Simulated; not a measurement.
## Run report: TaSe₂, density-of-states calculation (part 2 of 2)

Continued. System: TaSe₂ (P6₃/mmc, 6 atoms in the cell). Method: DFT PBE, spin-orbit coupling, plane waves, PAW; cutoff 420 eV, 10×10×2 k-mesh, Gaussian smearing of 0.05 eV. The structure derives from an entry of the Crystallography Open Database.

Geometry of the input (Å; fractional positions):
```
3.4711  0.0000  0.0000
-1.7355  3.0060  0.0000
0.0000  0.0000  14.2598
Ta 0.0000  0.0000  0.2500
Ta 0.0000  0.0000  0.7500
Se 0.3333  0.6667  0.1324
Se 0.6667  0.3333  0.6324
Se 0.3333  0.6667  0.3676
Se 0.6667  0.3333  0.8676
```

**Output, continued**
```
--- Forces (eV/Å), atoms counted from 1 ---
  atom   1  Ta    -0.00000000    -0.00000000     0.00000000
  atom   2  Ta    -0.00000000     0.00000000     0.00000000
  atom   3  Se     0.00000000    -0.00000000     0.00951618
  atom   4  Se     0.00000000     0.00000000     0.00951618
  atom   5  Se     0.00000000    -0.00000000    -0.00951618
  atom   6  Se     0.00000000     0.00000000    -0.00951618
  max |Σ_I F_I| component: 5.78e-18 eV/Å
--- Stress (GPa, compression-positive) ---
       -0.067522       0.000000       0.000000
        0.000000      -0.067522       0.000000
        0.000000       0.000000      -0.026988
  P = ⅓ Tr σ = -0.0540 GPa (-0.540 kbar)
--- Band table (eV; the first three rows and the last of 28) ---
  k-point 0: bands = ["-58.6883", "-58.6883", "-58.6883", "-58.6883", "-38.4101", "-38.4101", "-38.4101", "-38.4101", "-38.4099", "-38.4099", "-38.4099", "-38.4099", "-38.3894", "-38.3894", "-38.3894", "-38.3894", "-38.3893", "-38.3893", "-38.3893", "-38.3893", "-37.5214", "-37.5214", "-37.5214", "-37.5214", "-37.5210", "-37.5210", "-37.5210", "-37.5210", "-37.5047", "-37.5047", "-37.5047", "-37.5047", "-37.5040", "-37.5040", "-37.5039", "-37.5039", "-37.4942", "-37.4942", "-37.4941", "-37.4941", "-37.4934", "-37.4934", "-37.4933", "-37.4933", "-31.5647", "-31.5647", "-31.5647", "-31.5647", "-22.8730", "-22.8730", "-22.8730", "-22.8730", "-22.7951", "-22.7951", "-22.7950", "-22.7950", "-4.7517", "-4.7517", "-4.6832", "-4.6832", "-3.6055", "-3.6055", "-3.4888", "-3.4888", "3.6221", "3.6221", "4.0918", "4.0918", "7.0137", "7.0137", "7.2929", "7.2929", "7.3007", "7.3007", "7.3396", "7.3396", "7.4351", "7.4351", "8.2033", "8.2033", "8.2175", "8.2175", "8.4046", "8.4046", "8.5308", "8.5308", "8.5401", "8.5401", "9.7258", "9.7258", "10.3416", "10.3416", "12.2631", "12.2631", "12.3225", "12.3225", "12.4174", "12.4174", "12.4643", "12.4644", "12.5281", "12.5281", "12.5685", "12.5686", "12.6836", "12.6836", "12.7330", "12.7330"]
  k-point 1: bands = ["-58.6883", "-58.6883", "-58.6883", "-58.6883", "-38.4101", "-38.4101", "-38.4101", "-38.4101", "-38.4099", "-38.4099", "-38.4099", "-38.4099", "-38.3894", "-38.3894", "-38.3894", "-38.3894", "-38.3893", "-38.3893", "-38.3893", "-38.3893", "-37.5214", "-37.5214", "-37.5214", "-37.5214", "-37.5210", "-37.5210", "-37.5210", "-37.5210", "-37.5047", "-37.5047", "-37.5047", "-37.5047", "-37.5039", "-37.5039", "-37.5039", "-37.5039", "-37.4942", "-37.4942", "-37.4942", "-37.4942", "-37.4933", "-37.4933", "-37.4933", "-37.4933", "-31.5647", "-31.5647", "-31.5647", "-31.5647", "-22.8730", "-22.8730", "-22.8730", "-22.8730", "-22.7951", "-22.7951", "-22.7950", "-22.7950", "-4.7190", "-4.7190", "-4.7190", "-4.7190", "-3.5459", "-3.5459", "-3.5459", "-3.5459", "3.8353", "3.8353", "3.8353", "3.8353", "7.2913", "7.2913", "7.2913", "7.2913", "7.2968", "7.2968", "7.2968", "7.2968", "7.7322", "7.7322", "7.7322", "7.7322", "8.2137", "8.2137", "8.2137", "8.2137", "8.5355", "8.5355", "8.5355", "8.5355", "10.1269", "10.1269", "10.1270", "10.1270", "12.2918", "12.2918", "12.2918", "12.2918", "12.4383", "12.4383", "12.4384", "12.4384", "12.5488", "12.5488", "12.5488", "12.5488", "12.7108", "12.7108", "12.7108", "12.7108"]
  k-point 2: bands = ["-58.6876", "-58.6876", "-58.6876", "-58.6876", "-38.4100", "-38.4100", "-38.4100", "-38.4100", "-38.4098", "-38.4098", "-38.4098", "-38.4098", "-38.3894", "-38.3894", "-38.3894", "-38.3894", "-38.3892", "-38.3892", "-38.3892", "-38.3892", "-37.5212", "-37.5212", "-37.5212", "-37.5212", "-37.5209", "-37.5209", "-37.5209", "-37.5209", "-37.5047", "-37.5047", "-37.5047", "-37.5047", "-37.5040", "-37.5040", "-37.5040", "-37.5040", "-37.4942", "-37.4942", "-37.4941", "-37.4941", "-37.4933", "-37.4933", "-37.4933", "-37.4933", "-31.5680", "-31.5680", "-31.5680", "-31.5680", "-22.8749", "-22.8749", "-22.8749", "-22.8749", "-22.8097", "-22.8097", "-22.8097", "-22.8097", "-4.6308", "-4.6308", "-4.5631", "-4.5631", "-3.5500", "-3.5500", "-3.4380", "-3.4380", "3.7857", "3.7858", "4.2521", "4.2521", "6.8029", "6.8029", "6.8749", "6.8749", "6.9714", "6.9714", "7.4144", "7.4144", "7.4491", "7.4492", "7.7172", "7.7172", "8.0697", "8.0697", "8.1603", "8.1603", "8.3460", "8.3460", "8.6791", "8.6791", "9.6855", "9.6855", "10.1266", "10.1267", "12.0272", "12.0272", "12.1890", "12.1890", "12.2735", "12.2735", "12.3860", "12.3860", "12.4450", "12.4450", "12.4745", "12.4745", "12.7429", "12.7429", "12.7974", "12.7975"]
  k-point 27: bands = ["-58.6801", "-58.6800", "-58.6800", "-58.6800", "-38.4095", "-38.4095", "-38.4091", "-38.4091", "-38.4089", "-38.4089", "-38.4089", "-38.4089", "-38.3896", "-38.3896", "-38.3894", "-38.3894", "-38.3891", "-38.3891", "-38.3886", "-38.3886", "-37.5202", "-37.5202", "-37.5196", "-37.5196", "-37.5196", "-37.5196", "-37.5195", "-37.5195", "-37.5060", "-37.5059", "-37.5045", "-37.5045", "-37.5042", "-37.5042", "-37.5042", "-37.5042", "-37.4940", "-37.4940", "-37.4937", "-37.4937", "-37.4928", "-37.4928", "-37.4924", "-37.4924", "-31.6062", "-31.6062", "-31.5990", "-31.5989", "-22.9860", "-22.9860", "-22.9532", "-22.9531", "-22.8912", "-22.8911", "-22.8808", "-22.8808", "-3.0807", "-3.0807", "-2.9550", "-2.9550", "-2.8063", "-2.8063", "-2.7997", "-2.7997", "4.5193", "4.5193", "4.6428", "4.6428", "4.7177", "4.7177", "4.8155", "4.8155", "5.6207", "5.6208", "5.7117", "5.7117", "5.9806", "5.9806", "5.9952", "5.9952", "6.4177", "6.4177", "6.6398", "6.6398", "7.5631", "7.5631", "7.5985", "7.5985", "9.6524", "9.6525", "9.9947", "9.9948", "11.5213", "11.5214", "11.5821", "11.5821", "12.7452", "12.7452", "12.8831", "12.8831", "13.3385", "13.3385", "13.5404", "13.5404", "14.2289", "14.2289", "14.4324", "14.4324"]
--- Löwdin populations: 6 sites ---
  site symbol       q [e]
     0     Ta     12.4577
     1     Ta     12.4577
     2     Se     16.1741
     3     Se     16.1741
     4     Se     16.1741
     5     Se     16.1741
  spilling = 0.004312 (of n_electrons = 90.000000)
```

**File populations.tsv**
```
# site	symbol	l	j	q
# orbitals = lowdin
# n_electrons = 90.000000
# spilling = 0.004312
0	Ta	0_5S	0.5	1.977370
0	Ta	0_6S	0.5	0.617777
0	Ta	1_5P	0.5	1.998928
0	Ta	1_5P	1.5	3.996847
0	Ta	2_5D	1.5	1.725858
0	Ta	2_5D	2.5	2.140918
1	Ta	0_5S	0.5	1.977370
1	Ta	0_6S	0.5	0.617777
1	Ta	1_5P	0.5	1.998928
1	Ta	1_5P	1.5	3.996847
1	Ta	2_5D	1.5	1.725858
1	Ta	2_5D	2.5	2.140918
2	Se	0_4S	0.5	1.819992
2	Se	1_4P	0.5	1.503661
2	Se	1_4P	1.5	2.850683
2	Se	2_3D	1.5	3.999913
2	Se	2_3D	2.5	5.999890
3	Se	0_4S	0.5	1.819992
3	Se	1_4P	0.5	1.503661
3	Se	1_4P	1.5	2.850683
3	Se	2_3D	1.5	3.999913
3	Se	2_3D	2.5	5.999890
4	Se	0_4S	0.5	1.819992
4	Se	1_4P	0.5	1.503661
4	Se	1_4P	1.5	2.850683
4	Se	2_3D	1.5	3.999913
4	Se	2_3D	2.5	5.999890
5	Se	0_4S	0.5	1.819992
5	Se	1_4P	0.5	1.503661
5	Se	1_4P	1.5	2.850683
5	Se	2_3D	1.5	3.999913
5	Se	2_3D	2.5	5.999890
```

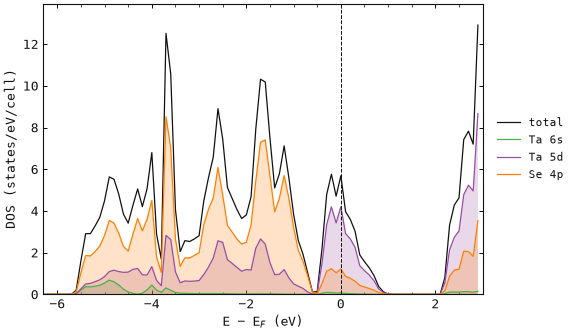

Figure 1. Density of states (projected on Löwdin-orthogonalised atomic shells), with energies from the Fermi level. There are states at the Fermi level: a metal at this level of theory.

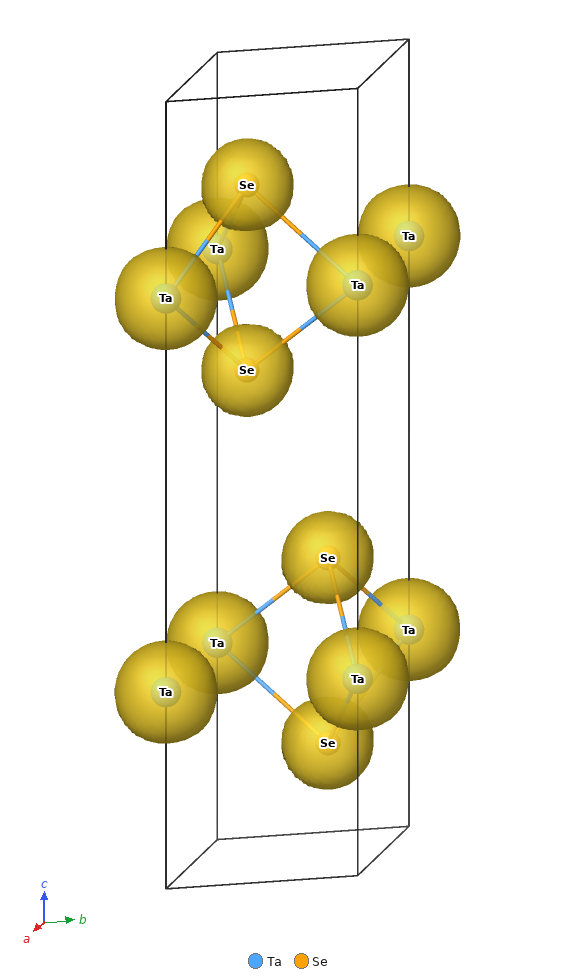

Figure 2. Isosurface of the valence pseudo-density at 1 e/Å³ (yellow), seen slightly off an axis. Sticks mark near contacts. The outline is the cell set on symmetry axes. At this value the density breaks into separate islands; it holds about 70 % of the electrons treated as valence (semicore included). It is pinched off along the Ta–Se (2.61 Å) contacts. On the grid the lowest density along these lines, outside the cores, is 0.47 e/Å³ (Ta–Se, 2.61 Å). The plotted fields are those of the smooth pseudo-waves, so they aren't physical inside the PAW spheres.

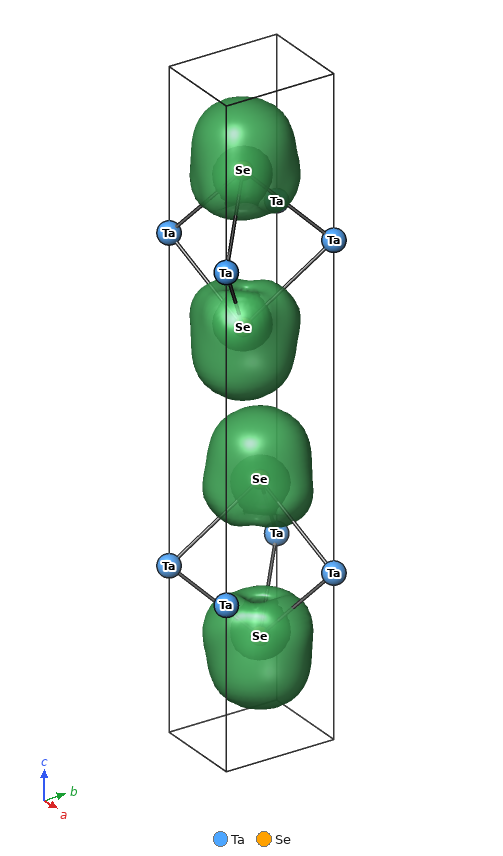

Figure 3. Isosurface of the electron localisation function at 0.7 (green), seen slightly off an axis. Core shells and regions of very low density are left out. Sticks mark near contacts. The outline is the cell set on symmetry axes. Along the contacts the grid gives the following. Ta–Se (2.61 Å): the ELF is about 0.55 at the midpoint.

Timing: the PBE single point with spin-orbit coupling behind this (6 atoms in its input) took 1.8 min of wall time on 4 threads of Intel Xeon Platinum 8259CL (Skylake/Cascade Lake), with a peak memory of 1.9 GiB. The command was `dft run input.yaml --threads 4 --pin off --max-ram 7168MiB --backend cpu --events-out ev --progress --plain --runs-dir out`. The host was shared, and the program was a development build.
